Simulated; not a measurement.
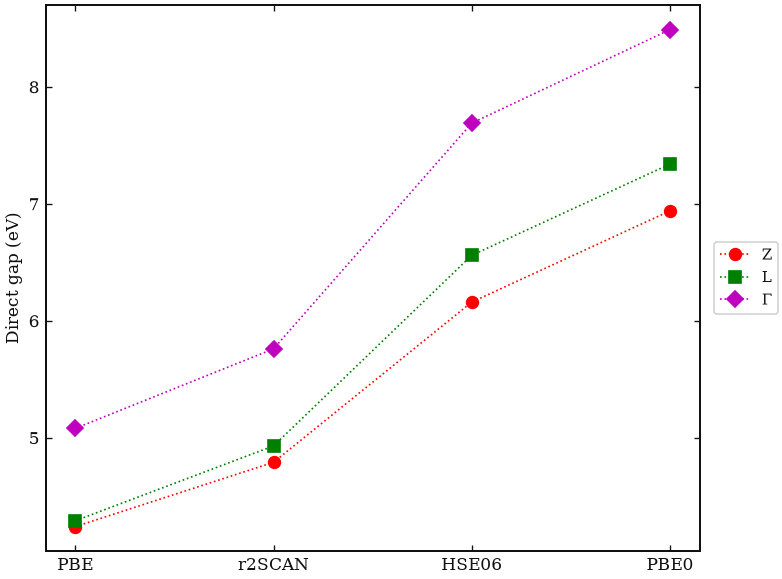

Direct gap at each named k point, by several methods on one cell of LaH₃C₃O₆, space group R3m (No. 160), 13 atoms in the primitive cell, relaxed with r2SCAN; a = 10.728 Å, c = 4.171 Å (hexagonal axes). All runs are without spin-orbit coupling and carry no moments. In reduced coordinates of the cell that was run, Z is (0.5, −0.5, 0.5) and L is (0.5, 0, 0). The cell is at 4 GPa in PBE. In some of the methods the smallest gap is indirect or lies off these points.

Q: Does HSE06 open these direct gaps by one amount over PBE?

A: The shifts are +1.92 eV at Z, +2.27 eV at L and +2.61 eV at Γ, and at points that aren't plotted +2.21 eV (F) and +2.33 eV (Q): over the named points that both runs hold, a spread of 0.69 eV on a mean of 2.27 eV, so one shift doesn't describe them.

Q: How do the methods rank at Z?

A: From low to high: PBE 4.24, r2SCAN 4.79, HSE06 6.16, PBE0 6.94 eV.

```csv
method,program,Z (eV),L (eV),Γ (eV)
PBE,unnamed code,4.24,4.29,5.08
r2SCAN,unnamed code,4.79,4.93,5.76
HSE06,unnamed code,6.16,6.56,7.69
PBE0,unnamed code,6.94,7.34,8.49
```

Settings. PBE: built-in PAW set, 6×6×6 k mesh, 420 eV cutoff, Fermi-Dirac smearing of 0.02 eV. r2SCAN: built-in PAW set, 6×6×6 k mesh, 500 eV cutoff, fixed occupations. HSE06: built-in PAW set, 4×4×4 k mesh, 420 eV cutoff, fixed occupations. PBE0: built-in PAW set, 4×4×4 k mesh, 420 eV cutoff, fixed occupations.

The cell comes from a database of computed structures, and whether it is the stable form of this composition wasn't checked. r2SCAN, HSE06 and PBE0: the PAW data sets were made with another functional. PBE and r2SCAN: semilocal functionals put the empty 4f levels of La too low. LDA, GGA and most meta-GGA functionals understate gaps. HSE06 and PBE0: the k mesh is thin for exact exchange. Over all k points computed the smallest gap is 4.75 eV in r2SCAN, 6.12 eV in HSE06 and 6.89 eV in PBE0, from the valence top at a point off the named ones to the conduction bottom at Z. In reduced coordinates of the cell that was run, F is (0.5, −0.5, 0) and Q is (0.2, 0.2, 0.2).

Wall time of the runs with 13 atoms in the input: r2SCAN single point, 3.9 s; PBE band structure, 4 s; PBE0 single point, 41 s; HSE06 single point, 48 s. They ran on one NVIDIA H100 GPU, with 2 threads of AMD EPYC 7R13 (Zen 3). This isn't a like-for-like benchmark. The hosts were shared, and the program was a development build.
